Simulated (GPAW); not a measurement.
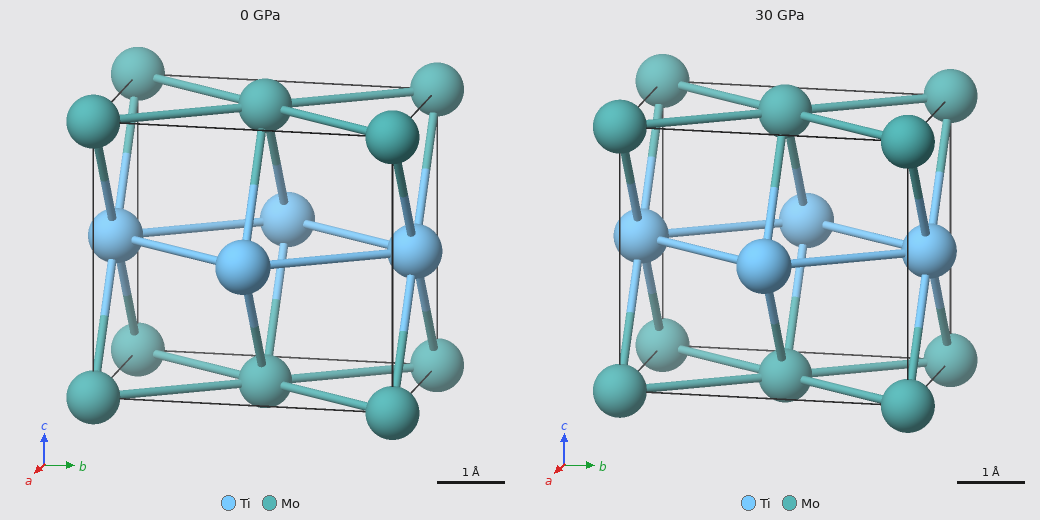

TiMo, space group Cmmm (No. 65), relaxed (cell and atoms) under a series of hydrostatic pressures; the conventional cell is drawn at the lowest and the highest, to one scale (sticks follow a distance rule). The start was a structure listed in the Materials Project. It needn't be the stable form of this composition.

Alike in all runs: GPAW 26.7.0; functional PBEsol; potentials PAW data sets generated in the run's folder for this functional; cutoff 600 eV; k mesh 7 × 7 × 5 on the run's cell of 2 atoms; occupations fermi-dirac, width 0.05 eV; no spin polarisation; no spin-orbit coupling.

| pressure (GPa) | volume (Å³/atom) | a (Å) | b (Å) | c (Å) |
| --- | --- | --- | --- | --- |
| 0.0 | 15.372 | 3.113 | 4.617 | 4.278 |
| 2.1 | 15.207 | 3.104 | 4.595 | 4.264 |
| 5.0 | 14.990 | 3.085 | 4.580 | 4.243 |
| 10.0 | 14.650 | 3.060 | 4.548 | 4.211 |
| 19.9 | ? | ? | ? | ? |
| 30.0 | 13.564 | 2.979 | 4.445 | 4.097 |

Q: Fit a third-order Birch-Murnaghan equation to the rows given and use it to fill in the volume that is left out.

A: The fit gives V0 = 15.37 Å³/atom, B0 = 190 GPa and B0′ = 3.7, which puts the volume at 19.9 GPa at 14.06 Å³/atom. The run gave volume 14.065 Å³/atom; a 3.015 Å; b 4.493 Å; c 4.153 Å.

Q: Which axis yields most up to 30 GPa?

A: The a axis: a −4.3 %, b −3.7 %, c −4.2 %, against −11.8 % in volume.

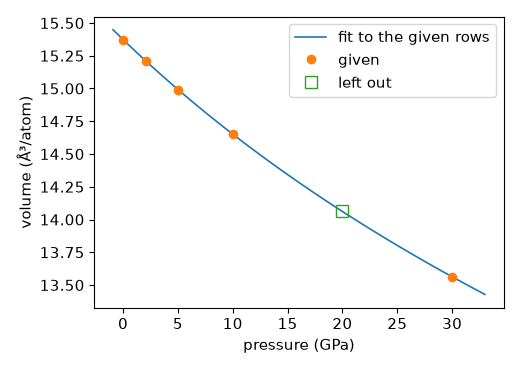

Volume against pressure, with the fit. The structure was kept in its own symmetry, so a change to another phase within this range wouldn't be seen.

Caveat: later steps reuse the first step's grids.

Time and hardware: 6 timed runs behind this (PBEsol cell relaxation; inputs of 2 atoms) took 54 to 73 s of wall time each (median 67 s), on one thread of AMD EPYC 9R45 (Zen 5). The hosts were shared, so the times are rough.
